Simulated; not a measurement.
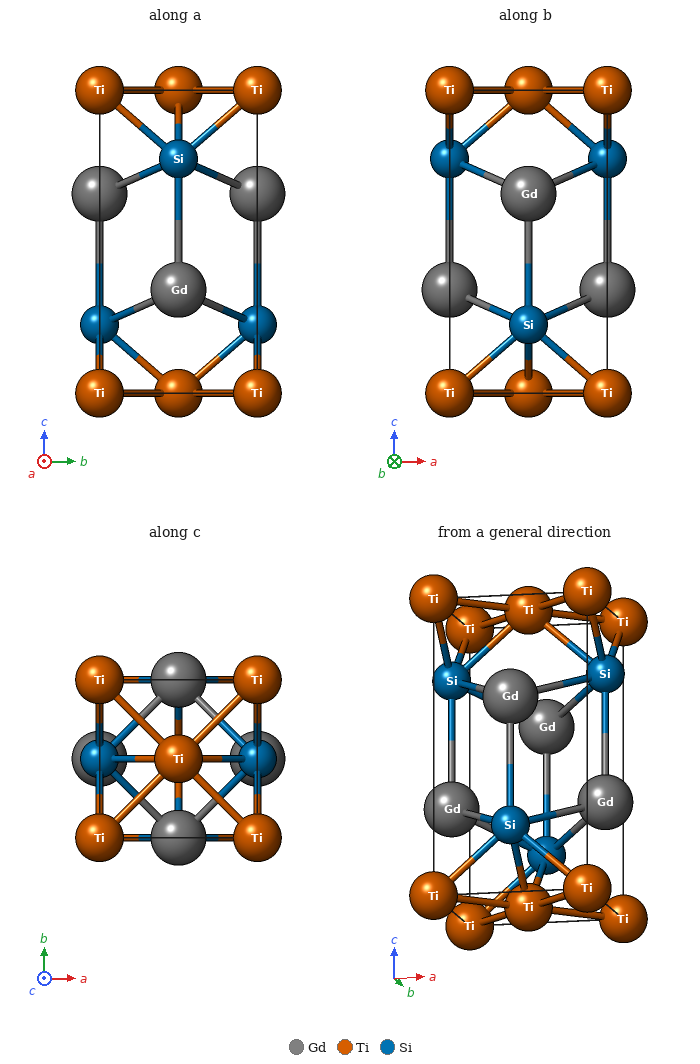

An orthographic ball-and-stick view of the structure, along the a axis, along the b axis, along the c axis and from a general direction. The wireframe shows the conventional unit cell.

Lattice: a = 4.12 Å, b = 4.12 Å, c = 7.91 Å, α = 90.00°, β = 90.00°, γ = 90.00°.

**Find the formula by counting the atoms in the cell.**

GdTiSi. The cell holds 2 Gd, 2 Ti, 2 Si, counting shared atoms by their share.

**Which space group does it belong to?**

P4/nmm (No. 129), with Gd on 2c, Ti on 2a and Si on 2c.

**Which prototype does it follow?**

PbFCl type.

The model was built from a structure based on an entry of the Crystallography Open Database. It was relaxed at fixed volume with DFT PBE, scalar-relativistic, plane waves, PAW.

At this level of theory the cell isn't at rest (stretched, at -5 GPa), so its distances can differ from those at equilibrium, the more so the softer the solid.

The PBE fixed-volume relaxation behind this (6 atoms in its input) took 90 s (wall time) on 4 threads of Intel Xeon Platinum 8375C (Ice Lake), with a peak memory of 1.1 GiB. The host was shared, and the program was a development build.
